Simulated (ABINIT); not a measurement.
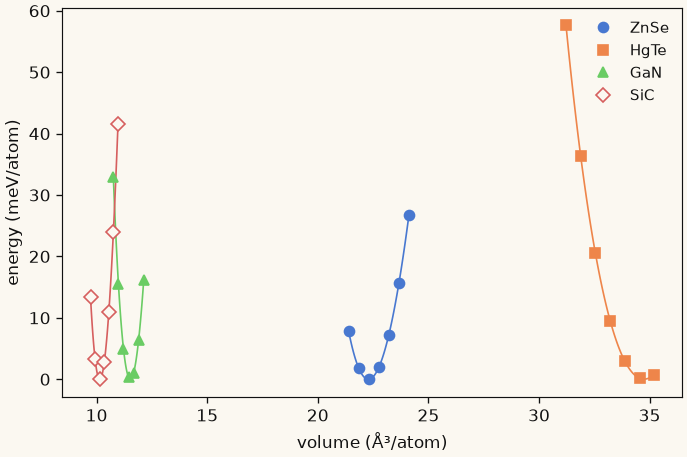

**Figure.** Energy against volume, with one curve for each compound, for GaN, HgTe, SiC and ZnSe (all in space group F-43m (No. 216)).

Settings that differ: ZnSe: wave cutoff 544 eV, k mesh 8×8×8; HgTe: wave cutoff 544 eV, k mesh 7×7×7; GaN: wave cutoff 680 eV, k mesh 10×10×10; SiC: wave cutoff 544 eV, k mesh 10×10×10.

The fitted equilibrium volumes, smallest first, are SiC 10.144, GaN 11.526, ZnSe 22.289, HgTe 34.746 Å³/atom. The fitted bulk moduli, smallest first, are HgTe 41.3, ZnSe 65.2, GaN 179.8, SiC 229.3 GPa.

Calculation (ABINIT 10.8.3): plane-wave DFT, no spin polarisation; energies at scaled volumes of the given cell, shape and fractions fixed, counted from the fit's minimum, third-order Birch-Murnaghan fit. Level: revPBE with D3(BJ).

```tsv
setting	value
occupations	Fermi–Dirac
smearing width	0.05 eV
potentials	JTH PAW PBE v2.0
```

Caveats: pressures at fixed basis lie under the slope of the energies; spin-orbit coupling left out, heavy elements (HgTe); the cutoff is too low for a sound stress, which is left out (ZnSe, GaN).

Timing: 4 timed runs behind this (revPBE+D3(BJ) equation of state; inputs of 2 atoms) needed 27 s to 5.1 min of wall time each, on one thread of various AMD EPYC, Arm Neoverse and Intel Xeon processors. Launch command: `abinit run.abi > log 2>&1`. The hosts were shared, so the times are rough.
